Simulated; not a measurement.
# Geometry relaxation of HfN (part 2 of 2)

The same run, continued: HfN (2 atoms in the cell); DFT PBEsol, scalar-relativistic, plane waves, PAW, no spin polarisation; cutoff 420 eV, 16×16×16 k-mesh, Fermi–Dirac smearing of 0.15 eV. The structure derives from an entry of the Crystallography Open Database. It belongs to a series of runs on one base structure; here: relaxed at 7 GPa.

Geometry of the input (Å; fractional positions):
```
0.0000  2.2512  2.2512
2.2512  0.0000  2.2512
2.2512  2.2512  0.0000
Hf 0.0000  0.0000  0.0000
N  0.5000  0.5000  0.5000
```

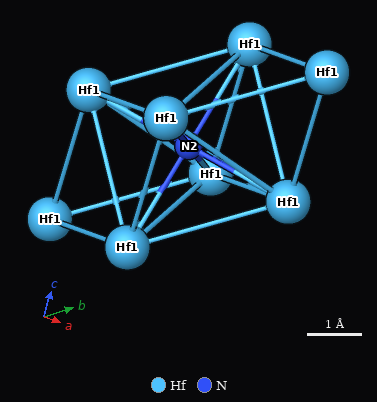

Figure 1. The geometry at step 3 of the log (ball-and-stick view of the cell of the calculation, seen slightly off an axis; atoms are numbered from 1 in the order of the input).

## The program's output, continued
```
relax step   6: F+E_penalty+E_count = -15980.25977193 eV  Δ(F+E_penalty+E_count) = +2.666e-4 eV  max|allowed force component| = 1.473e-29 eV/Å  Δτ_max = 0.0000 Å  P = +7.000 GPa  Ω = 22.287 Å³  energy of the carried Pulay correction = +2.306e-5 eV  (2 SCF iters, dr2 threshold 2.23e-8 eV, accepted)
iter 1 solved again at ethr=8.31e-9 eV; its pass at ethr=3.10e-3 eV (dr2=2.58e-6 eV) is discarded
SCF iter   1: F=—  HF=-15980.259746 eV  |F-HF|=—  |Δ(HF+E_count)|=         —  Δρ=9.73e-6  dr2=1.99e-8  ethr=8.31e-9  ⟨swp⟩=3.6  Hψ=21372  notcnv=0
SCF iter   2: F=—  HF=-15980.259745 eV  |F-HF|=—  |Δ(HF+E_count)|=   1.43e-6  Δρ=5.91e-6  dr2=6.57e-9  ethr=6.42e-11  ⟨swp⟩=2.1  Hψ=4815  notcnv=0
SCF iter   3: F=—  HF=-15980.259745 eV  |F-HF|=—  |Δ(HF+E_count)|=  9.04e-10  Δρ=3.41e-6  dr2=2.55e-9  ethr=2.12e-11  ⟨swp⟩=2.0  Hψ=4859  notcnv=0
SCF iter   4: F=—  HF=-15980.259745 eV  |F-HF|=—  |Δ(HF+E_count)|=   1.01e-9  Δρ=1.11e-6  dr2=2.97e-10  ethr=8.24e-12  ⟨swp⟩=2.1  Hψ=4891  notcnv=0
SCF iter   5: F=—  HF=-15980.259745 eV  |F-HF|=—  |Δ(HF+E_count)|=  1.73e-10  Δρ=3.25e-7  dr2=2.46e-11  ethr=1.00e-12  ⟨swp⟩=2.0  Hψ=4438  notcnv=0
SCF iter   6: F=—  HF=-15980.259745 eV  |F-HF|=—  |Δ(HF+E_count)|=  4.00e-11  Δρ=1.46e-7  dr2=4.48e-12  ethr=1.00e-12  ⟨swp⟩=2.0  Hψ=3045  notcnv=0
SCF iter   7: F=-15980.259745 eV  HF=-15980.259745 eV  |F-HF|=0.00e0  |Δ(HF+E_count)|=  3.64e-12  Δρ=2.87e-8  dr2=1.14e-13  ethr=1.00e-12  ⟨swp⟩=5.4  Hψ=12884  notcnv=0
SCF 7 converged in 7 iterations: F = -15980.259745 eV  dr2 = 1.14e-13
relax step   7: F+E_penalty+E_count = -15980.25974470 eV  Δ(F+E_penalty+E_count) = +2.723e-5 eV  max|allowed force component| = 5.358e-30 eV/Å  Δτ_max = 0.0000 Å  P = +6.999 GPa  Ω = 22.287 Å³  stress off target by 6.95e-4 GPa  SCF on the basis re-selected at this cell (its energy is not comparable with the rows above)  (7 SCF iters)
```

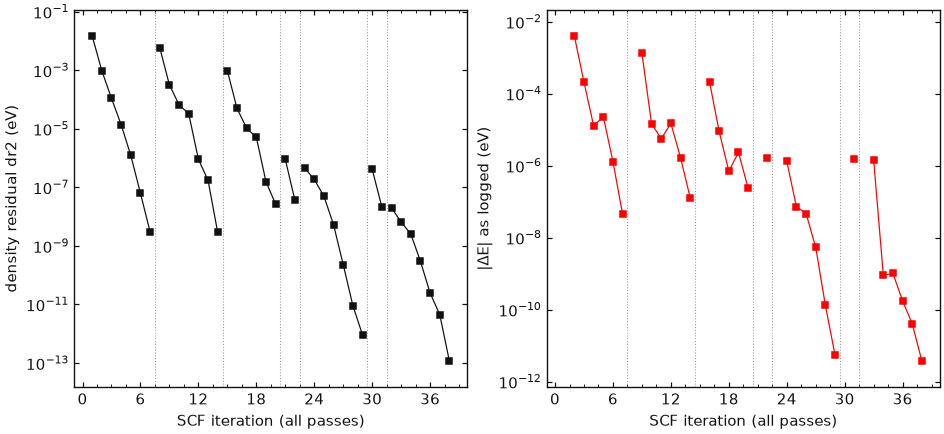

Figure 2. Convergence of the self-consistent field: density residual dr2 and size of the energy change against the SCF iteration. The dotted lines part the SCF passes of the relaxation: geometry steps, rejected trials and re-solves on a re-selected basis. The 7 passes take 2 to 7 iterations each, 38 in all.

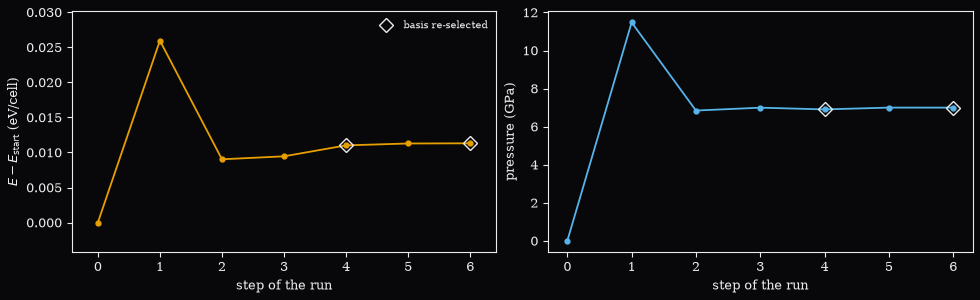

Figure 3. Progress of the relaxation, step by step (the first geometry is step 0 here and step 1 in the log).

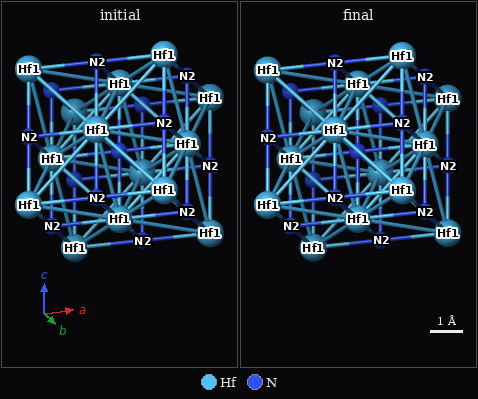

Figure 4. Before (left) and after (right) the relaxation, at one scale (ball-and-stick view of the cell 4 times as large as that of the calculation, set on its symmetry axes, seen at an oblique angle). After 4 geometry steps the energy has risen by 11.3 meV per cell of the calculation. With the target pressure of 7 GPa, the enthalpy E + pV changes by −11.9 meV per cell of the calculation. All forces vanish by symmetry, so only the cell relaxes. Pressure: 0.00 GPa at the start and 7.00 GPa at the end. The atoms keep their places relative to the cell (all moves are under 0.005 Å). The volume changes by −2.3 %, with a = b = c 4.502 → 4.467 Å (−0.8 %). Among the contacts that change: Hf1–Hf1 3.184 → 3.159 Å, Hf1–N2 2.251 → 2.234 Å. The space group stays Fm-3m (No. 225). The energy change given includes the shifts at the re-selections in mid-walk, which come without any move. A last SCF at the same geometry on a re-selected plane-wave basis shifts the energy by +0.0 meV per cell of the calculation. (Atoms are counted from 1 in the order of the input.)

```
basis re-selected at this cell: Δ(F+E_penalty+E_count) = +2.723e-5 eV, ΔP = -0.000 GPa vs the last step (what re-selecting the basis moved, of the pressure what is left beyond the Pulay correction that the steps carried, after the strain that the cell walked since its last selection, with what the two solves' SCF thresholds leave and, on support functions, any second-order correction that the steps lacked; it is no measure of the basis error at this ecutwfc). This SCF's stress stands 6.95e-4 GPa from its target on what of the cell is left free (relax.cell.stress_tol is 2.00e-2 GPa) and its largest allowed force component is 5.36e-30 eV/Å (relax.f_tol is 1.00e-3 eV/Å): within both
SCF converged after 7 iterations
Free energy (F): -15980.259745 eV
Harris-Foulkes:  -15980.259745 eV  (|F-HF|=0.00e0)
Internal energy: -15980.217932 eV  (E = F + TS)
E sigma→0 (E₀):  -15980.238838 eV
Entropy (-TS):   -0.041813 eV (-20.907 meV/atom)
Fermi energy:    24.542701 eV
--- Per-component energies (eV) ---
  E_band       = 205.574757
  E_kinetic    = 559.361368
  E_local      = -4628.115200  (includes V_loc(G=0)·N_el)
  E_nonlocal   = -1192.282028
  E_hartree    = 2206.057526
  E_xc         = -359.675279
  E_vxc        = -345.392049  (∫ρ·V_xc dr)
  E_paw        = -6930.190557  (= ΣΔE_a)
  E_vpaw       = 1399.887528  (= ΣTr[D̂ρ^β])
  E_aug_tail   = 0.000094  (compensation charges beyond the density's cutoff)
  E_ewald      = -5636.653046
  E_core_change = 1.279190  (= ΣΔE_core)
  E_smearing   = -0.041813  (= −TS)
  E_closure    = -0.000000  (closes the sum)
  Σ components = -15980.259745   (vs F -15980.259745, Δ=0.00e0)
--- Forces (eV/Å), atoms counted from 1 ---
  atom   1  Hf    -0.00000000     0.00000000    -0.00000000
  atom   2  N      0.00000000    -0.00000000    -0.00000000
  max |Σ_I F_I| component: 8.55e-30 eV/Å
--- Stress (GPa, compression-positive) ---
        6.999305      -0.000000      -0.000000
       -0.000000       6.999305      -0.000000
       -0.000000      -0.000000       6.999305
  P = ⅓ Tr σ = 6.9993 GPa (69.993 kbar)
--- Band table (eV; the first three rows and the last of 145) ---
  k-point 0: bands = ["-38.0224", "-6.4129", "-6.4129", "-6.4129", "6.8842", "12.0352", "12.0352", "12.0352", "12.0763", "12.1885", "12.1885", "12.1885", "21.6147", "21.6147", "21.6147", "24.1214", "24.1214", "24.1214", "26.5403", "26.5403"]
  k-point 1: bands = ["-38.0196", "-6.4596", "-6.4166", "-6.4166", "6.9809", "12.0358", "12.0389", "12.0389", "12.0785", "12.1853", "12.1853", "12.1886", "21.1875", "21.3516", "21.3516", "24.2568", "24.2668", "24.2668", "26.8678", "26.8678"]
  k-point 2: bands = ["-38.0118", "-6.5902", "-6.4271", "-6.4271", "7.2577", "12.0388", "12.0498", "12.0498", "12.0850", "12.1763", "12.1763", "12.1890", "20.2438", "20.7527", "20.7527", "24.4876", "24.6431", "24.6431", "27.6656", "27.7115"]
  k-point 144: bands = ["-37.9255", "-7.0476", "-7.0476", "-6.8101", "8.6315", "12.0931", "12.1095", "12.1095", "12.1357", "12.1357", "12.1647", "12.2065", "18.2739", "19.0100", "19.0100", "25.7142", "25.7142", "30.3418", "30.4169", "30.9819"]
--- Relaxed structure (5 steps of the walk, 5 accepted, 2 SCFs on fresh bases) ---
  F+E_penalty+E_count = -15980.25974470 eV   max|allowed force component| = 5.358e-30 eV/Å   (the final SCF, on the basis selected at the relaxed cell)
  cell:  # Å, volume = 22.2868 Å³
    - [2.3940287035807877e-33, 2.2336017206549545, 2.2336017206549545]
    - [2.2336017206549545, -6.1741578304852e-34, 2.2336017206549545]
    - [2.2336017206549545, 2.2336017206549545, -1.178702858547175e-33]
  atoms:
    - { symbol: Hf, position: [7.797772541652305e-36, -1.1808055563068113e-35, -9.134533548792189e-36] }
    - { symbol: N, position: [0.5, 0.5, 0.5] }
```

## Trajectory as extended XYZ (Å, eV, eV/Å), 7 frames, from step=1 to step=7
```
2
Lattice="0.0000 2.2512 2.2512 2.2512 0.0000 2.2512 2.2512 2.2512 0.0000" Properties=species:S:1:pos:R:3:forces:R:3 step=1 energy=-15980.27106 pressure_GPa=0.00
Hf    0.0000    0.0000    0.0000    0.0000   0.0000   0.0000
N     2.2512    2.2512    2.2512    0.0000   0.0000   0.0000
2
Lattice="0.0000 2.2236 2.2236 2.2236 0.0000 2.2236 2.2236 2.2236 0.0000" Properties=species:S:1:pos:R:3:forces:R:3 step=2 energy=-15980.24510 pressure_GPa=11.48
Hf    0.0000    0.0000    0.0000    0.0000   0.0000   0.0000
N     2.2236    2.2236    2.2236    0.0000   0.0000   0.0000
2
Lattice="0.0000 2.2342 2.2342 2.2342 0.0000 2.2342 2.2342 2.2342 0.0000" Properties=species:S:1:pos:R:3:forces:R:3 step=3 energy=-15980.26203 pressure_GPa=6.85
Hf    0.0000    0.0000    0.0000    0.0000   0.0000   0.0000
N     2.2342    2.2342    2.2342    0.0000   0.0000   0.0000
2
Lattice="0.0000 2.2338 2.2338 2.2338 0.0000 2.2338 2.2338 2.2338 0.0000" Properties=species:S:1:pos:R:3:forces:R:3 step=4 energy=-15980.26160 pressure_GPa=7.00
Hf    0.0000    0.0000    0.0000    0.0000   0.0000   0.0000
N     2.2338    2.2338    2.2338    0.0000   0.0000   0.0000
2
Lattice="0.0000 2.2338 2.2338 2.2338 0.0000 2.2338 2.2338 2.2338 0.0000" Properties=species:S:1:pos:R:3:forces:R:3 step=5 energy=-15980.26004 pressure_GPa=6.91
Hf    0.0000    0.0000    0.0000    0.0000   0.0000   0.0000
N     2.2338    2.2338    2.2338    0.0000   0.0000   0.0000
2
Lattice="0.0000 2.2336 2.2336 2.2336 0.0000 2.2336 2.2336 2.2336 0.0000" Properties=species:S:1:pos:R:3:forces:R:3 step=6 energy=-15980.25977 pressure_GPa=7.00
Hf    0.0000    0.0000    0.0000    0.0000   0.0000   0.0000
N     2.2336    2.2336    2.2336    0.0000   0.0000   0.0000
2
Lattice="0.0000 2.2336 2.2336 2.2336 0.0000 2.2336 2.2336 2.2336 0.0000" Properties=species:S:1:pos:R:3:forces:R:3 step=7 energy=-15980.25974 pressure_GPa=7.00
Hf    0.0000    0.0000    0.0000    0.0000   0.0000   0.0000
N     2.2336    2.2336    2.2336    0.0000   0.0000   0.0000
```

## Results in brief

| quantity | value |
| --- | --- |
| outcome | converged |
| space group (tolerance 0.01 Å) | Fm-3m (225) |
| electrons treated | 31 |
| free energy | −15980.2597 eV |
| Fermi energy | 24.543 eV |
| gap on the k-point mesh | none (metallic) |
| pressure | 7.00 GPa |
| final volume | 22.29 Å³ |
| largest force (length of the vector) at the end | under 0.001 eV/Å |
| final cell | a = 3.159 Å, b = 3.159 Å, c = 3.159 Å, α = 60.00°, β = 60.00°, γ = 60.00° |
| wall time | 9.2 s |
| peak memory | 0.44 GiB |

## Remarks

Results are sensitive to the k-point mesh. Spin–orbit coupling is left out, which matters for Hf. The cell holds an odd number of electrons but the run has no spin polarisation. The cell was relaxed to the target pressure of the input; what is minimised is then the enthalpy E + pV.

Hardware: one thread of AMD EPYC 9R45 (Zen 5). The host was shared with other jobs. The program was a development build.
